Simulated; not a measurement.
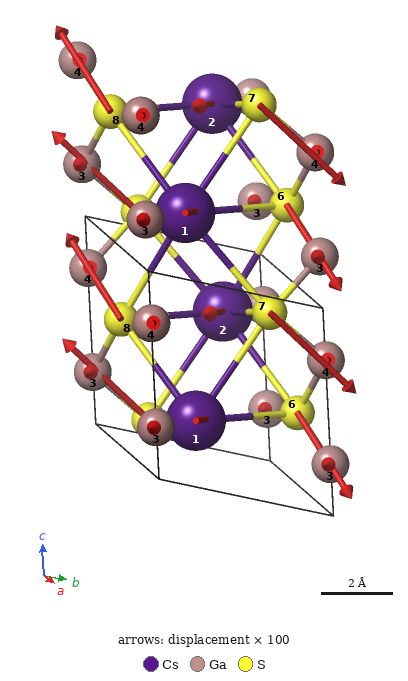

This is a relaxation of solid CsGaS2 (set up in C2/c). The starting structure is drawn; red arrows show the displacements (the part carried along by the change of the cell is left out), magnified 100 times.

Style: ball-and-stick. Shown: the cell of the calculation, repeated 1 × 1 × 2 with one cell outlined, slightly off an axis.

Method: DFT PBE, scalar-relativistic, plane waves, PAW. Settings: plane-wave cutoff 420 eV; k-point mesh 4 × 4 × 4; occupations gaussian; smearing width 0.02 eV; no spin polarisation; cell and atoms relaxed; force threshold 0.005 eV/Å; at most 80 steps.

**Atoms of which element are displaced furthest, and by how much?**

Sulfur: up to 0.036 Å, against 0.018 Å for caesium.

**What happened in the run?**

The energy falls by 10.9 meV per atom in 5 accepted moves (6 points after the start). Largest force component: 0.31 eV/Å at the start, 0.0037 eV/Å at the end. Pressure: 1.99 GPa at the start and 0.00 GPa at the end. The SCF was repeated once at an unchanged geometry on a basis and grid sized afresh for the cell, which shifted the energy by 0.2 meV per atom at most. The largest moves relative to the cell, 0.036 Å, are those of S atoms. By element the largest moves are S 0.036 Å, Cs 0.018 Å, Ga 0.006 Å. The drawn cell changes as follows: a = b 7.149 → 7.314 Å (+2.3 %), c 5.905 → 5.990 Å (+1.4 %), α 101.7° → 101.8°, β 101.7° → 101.8°, γ 117.4° → 116.2°; the volume changes by +7.5 %. Among the contacts that change: Cs–S 3.713 → 3.847 Å, Cs–S 3.649 → 3.736 Å, Cs–S 3.711 → 3.789 Å, Ga–S 2.270 → 2.310 Å. The space group stays C2/c (No. 15).

Timing: the PBE cell relaxation behind this (8 atoms in its input) needed 2.4 min of wall time on one thread (processor not recorded). The program was a development build.
